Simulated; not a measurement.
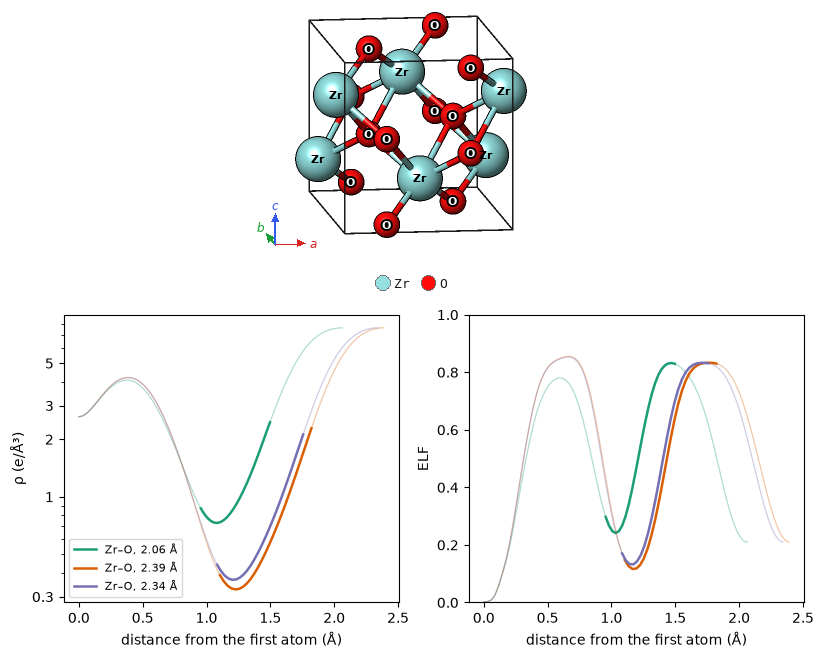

The picture shows: ZrO$_{2}$. Valence pseudo-density and electron localisation function along straight lines between neighbouring atoms. Thin, pale parts lie inside the atomic spheres. The structure is drawn too.

Space group C2/c; changed on purpose from its base cell (equal xy, yz and zx shear strains of -2 %, PAW files).

All numbers below come from DFT, PBEsol, PAW with the program's default frozen-core files, scalar-relativistic.

In a PAW calculation such maps are meaningful between the atoms, not at the nuclei.

```yaml
crystal:
  lattice:
    - [3.56014, 3.56014, -0.07192]
    - [-3.63206, 3.63206, 0.00000]
    - [-0.05177, -0.05177, 5.17700]
  atoms:
    - { symbol: Zr, position: [0.00000, 0.25000, 0.75000] }
    - { symbol: Zr, position: [0.50000, 0.75000, 0.75000] }
    - { symbol: Zr, position: [0.00000, 0.75000, 0.25000] }
    - { symbol: Zr, position: [0.50000, 0.25000, 0.25000] }
    - { symbol: O, position: [0.25000, 0.50000, 0.95300] }
    - { symbol: O, position: [0.75000, 0.00000, 0.95300] }
    - { symbol: O, position: [0.25000, 0.50000, 0.45300] }
    - { symbol: O, position: [0.75000, 0.00000, 0.45300] }
    - { symbol: O, position: [0.25000, 0.00000, 0.04700] }
    - { symbol: O, position: [0.75000, 0.50000, 0.04700] }
    - { symbol: O, position: [0.25000, 0.00000, 0.54700] }
    - { symbol: O, position: [0.75000, 0.50000, 0.54700] }
```

Compare the contacts.

Answer. Zr–O (2.06 Å): ρ at the midpoint is about 0.75 e/Å³; the ELF peaks at about 0.85 in the valence shell of O, 0.6 Å from its nucleus, and drops to about 0.25 between the two atoms: no shared electron pair shows on this line.
Zr–O (2.39 Å): ρ is about 0.33 e/Å³ halfway; the ELF peaks at about 0.85 in the valence shell of O, 0.6 Å from its nucleus, and drops to about 0.10 between the two atoms: no localised pair shows between them.
Zr–O (2.34 Å): ρ is about 0.37 e/Å³ halfway; the ELF peaks at about 0.85 in the valence shell of O, 0.6 Å from its nucleus, and drops to about 0.15 between the two atoms; no shared electron pair shows on this line.

Time and hardware: the run behind this (6 atoms in its input) took 4.3 s of wall time on 2 threads of Arm Neoverse V2, with a peak memory of 0.42 GiB. Launch command: `dft run input.yaml --threads 2 --pin off --max-ram 8192MiB --backend cpu --events-out ev --progress --plain --runs-dir out`. The host was shared, so the time is rough. The program was a development build.
